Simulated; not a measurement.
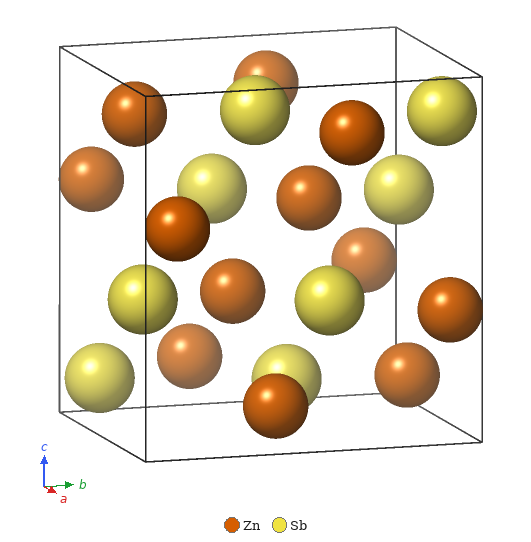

Drawn in the spheres-only manner and seen slightly off an axis. The outline marks the conventional unit cell.

ZnSb, space group Pbca (No. 61), a = 6.224 Å, b = 7.726 Å, c = 8.138 Å, α = 90.00°, β = 90.00°, γ = 90.00°. Provenance: a structure listed in the Materials Project. Earlier steps of the study may have refined or changed the cell and positions. A calculation with the program used it as input.

This one geometry was computed with an electronic-structure code (DFT, plane waves, PAW) at three levels of theory: HSE06, r2SCAN and PBE. It was relaxed beforehand with r2SCAN.

Q: Which level gives the highest pressure at this volume, and what does that say about its equilibrium volume?

A: Highest: PBE (1.7 GPa), which points to the largest equilibrium volume. Lowest, with the smallest volume: r2SCAN (0.0 GPa). Levels within 0.5 GPa of each other can't be told apart.

Q: How does the band gap change with the level of theory?

A: PBE: a gap of 0.07 eV, indirect; r2SCAN: a gap of 0.35 eV, indirect; HSE06: a gap of 0.64 eV, indirect.

Q: Collect the results in a table.

A:
| level | cutoff (eV) | k-mesh of the run's cell | gap (eV) | pressure (GPa) |
| --- | --- | --- | --- | --- |
| HSE06 | 420 | 2×2×2 | 0.64 | 0.9 |
| r2SCAN | 500 | 4×4×4 | 0.35 | 0.0 |
| PBE | 420 | 4×4×4 | 0.07 | 1.7 |

Gaps are taken on the k-mesh, the band path or extra points of each run.

Wall times with 16 atoms in the input: PBE band structure, 17 s; r2SCAN single point, 19 s; HSE06 single point, 2.1 min. They ran on one NVIDIA H100 GPU, with 2 threads of AMD EPYC 7R13 (Zen 3). The times give a sense of scale, and aren't a controlled comparison. The hosts were shared, so the times are rough. The program was a development build.
